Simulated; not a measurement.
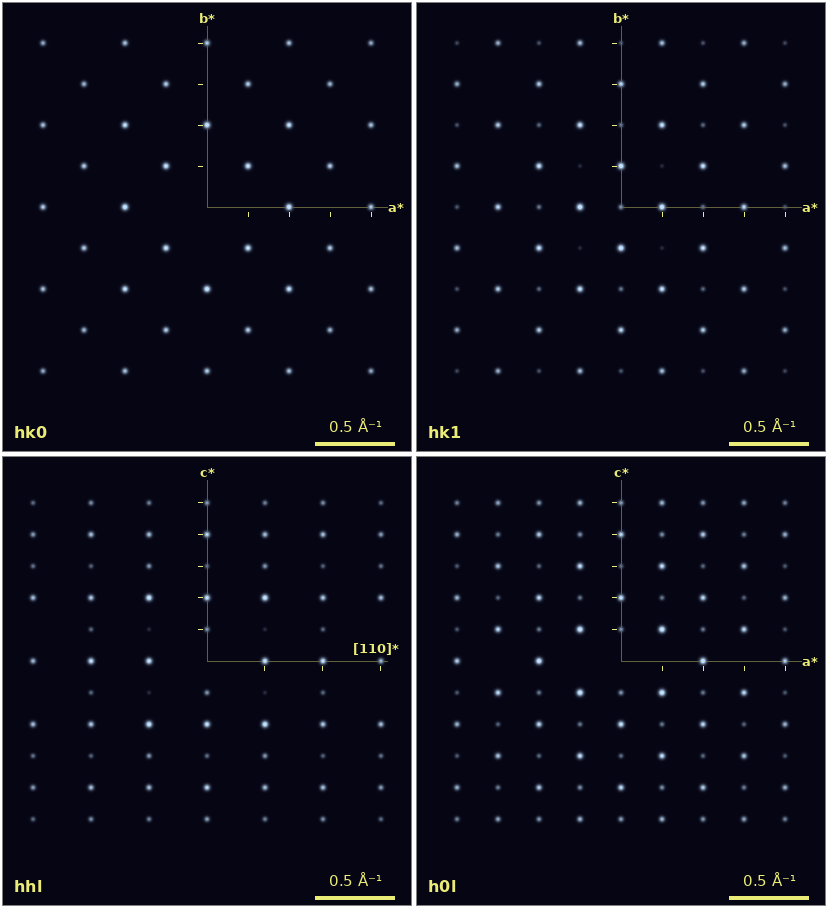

Four undistorted layers of reciprocal space, calculated for a single crystal (X-rays, kinematic |F|², B = 0.5 Å²). Tick marks count the reciprocal lattice steps of the conventional cell along each axis.

> Read the reciprocal cell and give the direct cell.

a* = 0.263, b* = 0.263, c* = 0.203 Å⁻¹; the cell is tetragonal with a = 3.81 Å, c = 4.94 Å.

> List the systematic absences.

Reflections are present only under these conditions. hkl: no condition; hk0: h + k = 2n; h0l: no condition; hhl: no condition; h00: h = 2n; 00l: no condition. The lattice is primitive (P). A few very weak reflections are below the display threshold.

> Which space groups fit?

The intensities have Laue symmetry 4/mmm (the hk0 layer shows 4mm, hk1 shows 4mm). With these conditions only P4/nmm (No. 129) fits. The compound is SnO. Structure: coordinates from a relaxation with the program, DFT r2SCAN, scalar-relativistic, plane waves, PAW.

Cost: the r2SCAN cell relaxation behind this (4 atoms in its input) took 22 s (wall time) on 4 threads of Arm Neoverse N1, with a peak memory of 0.64 GiB. The host was shared, so the time is rough. The program was a development build.
